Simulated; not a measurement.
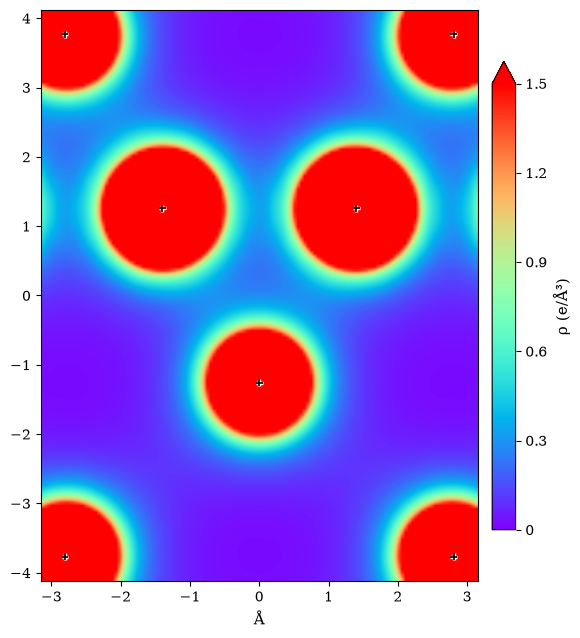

The valence pseudo-density on a plane through atoms (crosses mark nuclei in the plane).

These are results of an electronic-structure code, DFT r2SCAN, scalar-relativistic, plane waves, PAW, not measurements.

Candidates:
A. ZnO (slab), a = 3.89 Å, b = 3.89 Å, c = 30.00 Å, α = 90.00°, β = 90.00°, γ = 90.00°. 
B. SnAu, a = 4.36 Å, b = 4.36 Å, c = 5.61 Å, α = 90.00°, β = 90.00°, γ = 120.00°. Space group P6₃/mmc.
C. Ti₃O, a = 5.13 Å, b = 5.13 Å, c = 14.22 Å, α = 90.00°, β = 90.00°, γ = 120.00°. Space group P312; a cell that goes back to a database of computed crystals (as listed there, or changed since), not necessarily the ambient phase; computed without spin polarisation.

Question: Which candidate gave the map?

Answer: Candidate B: SnAu on the (110) plane of the conventional cell, which holds Sn and Au. Au–Au (2.80 Å): ρ at the midpoint is about 0.33 e/Å³. Sn–Au (2.88 Å): ρ is about 0.3 e/Å³ halfway.

Wall-clock times: r2SCAN single point (4 atoms), 26 s on 2 threads; r2SCAN cell relaxation (2 runs, 4 to 24 atoms), 4.4 to 15 min each on 1 to 4 threads. They ran on various Arm Neoverse and Intel Xeon processors. This isn't a like-for-like benchmark. The hosts were shared with other jobs. The program was a development build.
